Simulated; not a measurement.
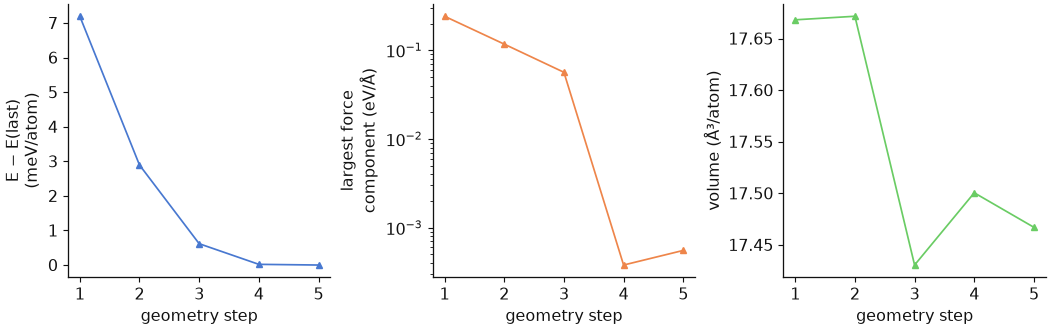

History of a geometry optimisation. NiSe2 (Pa-3, 12 atoms in the cell); the program, DFT PBE, scalar-relativistic, plane waves, PAW; cutoff 420 eV, 6×6×6 k-mesh, Gaussian smearing of 0.1 eV. Atoms and cell relax. A closing SCF on a freshly chosen basis isn't drawn.

The optimisation met its thresholds at geometry 5, counting the start as the first. The energy fell by about 7.2 meV/atom from the first step to the last. The largest force component goes from about 0.24 eV/Å at the start to 6 × 10⁻⁴ eV/Å at the end. The volume shrinks from 17.67 to 17.47 Å³ per atom (−1.1 %), overshooting to 17.43 at step 3.

Timing: the PBE cell relaxation behind this (12 atoms in its input) took 2.4 min of wall time on 2 threads of Arm Neoverse V1. The host was shared, and the program was a development build.
